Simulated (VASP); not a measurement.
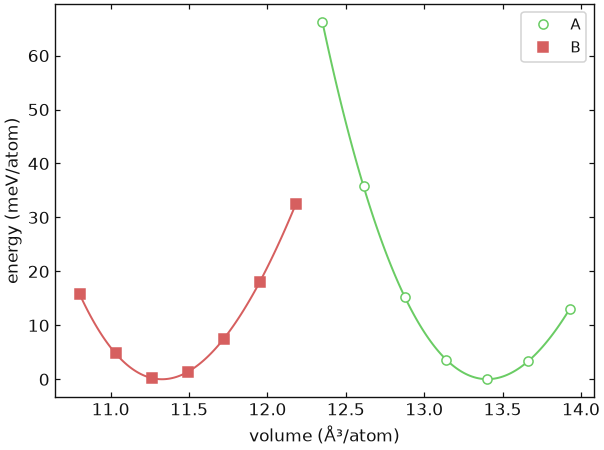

The figure compares two calculations of the energy against volume, each curve from its own zero. The first is for FeNi, space group P4/mmm (No. 123).

The cell holds 2 atoms.

How it was computed, with VASP 6.6.1: plane-wave DFT, collinear spins; energies at scaled volumes of the given cell, shape and fractions fixed, counted from the fit's minimum, third-order Birch-Murnaghan fit. Level: PBE, collinear spin.

```
       setting                                 value
        k mesh                               10×10×8
   occupations                           Fermi–Dirac
smearing width                               0.05 eV
    potentials  VASP PAW PBE potentials, recommended
   wave cutoff                                520 eV
```

In the second, Fe is replaced by Pt on all its sites, which gives NiPt in the same structure.

Question: Which of A and B is the second calculation, and what did the change do?

Answer: A. The equilibrium volume rises from 11.33 to 13.40 Å³/atom (+18 %) and the bulk modulus rises from 188 to 218 GPa (+16 %).

For FeNi, limits of the calculation: the atomic fractions, and in a volume scan the shape, are frozen while scaling, which makes layered, chain and framework solids too stiff.

For NiPt, limits of the calculation: spin-orbit coupling left out, heavy elements; the atomic fractions, and in a volume scan the shape, are frozen while scaling, which makes layered, chain and framework solids too stiff.

V0 and the bulk modulus come from third-order Birch–Murnaghan fits.

Wall time of the runs with 2 atoms in the input: PBE equation of state (14 runs), 49 s to 9 min each; PBE single point (2 runs), 64 to 75 s each. They ran on one MPI rank of AMD EPYC 9R45 (Zen 5) or Intel Xeon Platinum 8488C (Sapphire Rapids). Launch command: `mpirun -np 1 vasp_std > vasp.out`. This isn't a like-for-like benchmark. The hosts were shared with other jobs, which can slow a run.
